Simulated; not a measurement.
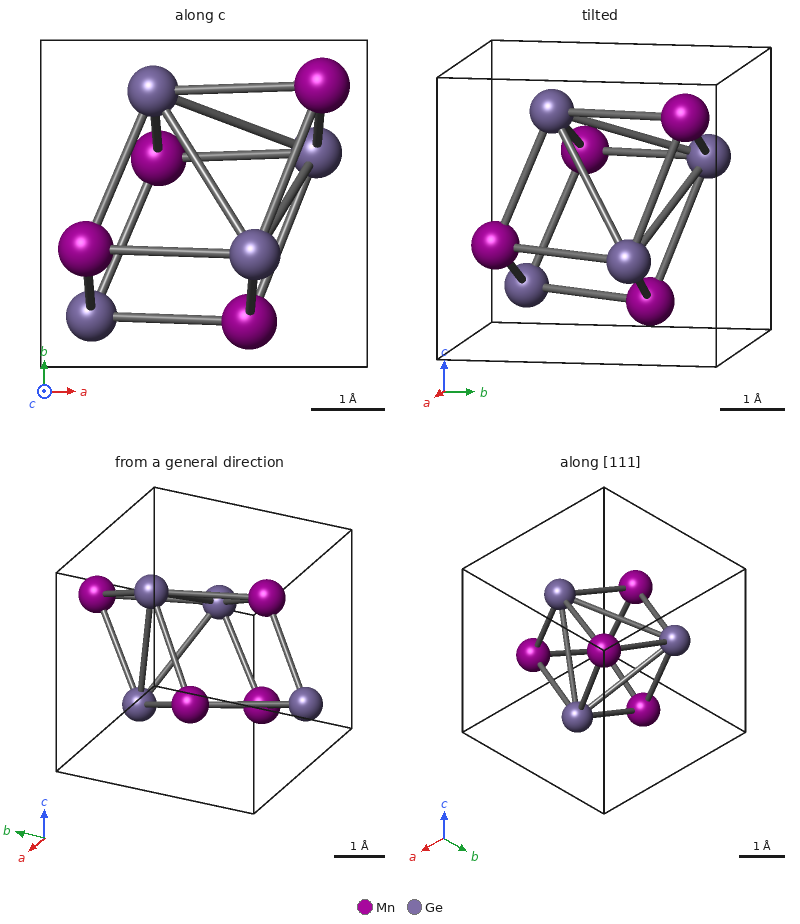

The image is a ball-and-stick drawing of a crystal, viewed along the c axis, slightly off an axis, from a general direction and along [111]. The parallelepiped is the conventional unit cell.

Bonds shown: Ge–Ge up to 2.78 Å, Ge–Mn up to 2.88 Å (cut-off distances).

**Which compound is drawn?**

MnGe. The cell holds 4 Mn, 4 Ge, counting shared atoms by their share.

**Which of the Bravais lattices applies?**

Primitive cubic.

**What is the Hermann-Mauguin symbol of the space group?**

P2_13 (No. 198), with Mn on 4a and Ge on 4a.

It derives from a structure listed in the Materials Project. The cell was then strained or its atoms displaced on purpose. The atoms were relaxed in a fixed cell with DFT PBEsol, scalar-relativistic, plane waves, PAW.

At this level of theory the run's own cell isn't at rest (compressed, at 24 GPa), so its distances can differ from those at equilibrium, the more so the softer the solid.

The PBEsol relaxation behind this (8 atoms in its input) needed 2.7 min of wall time on 2 threads of Arm Neoverse V1, with a peak memory of 0.71 GiB. The host was shared, and the program was a development build.
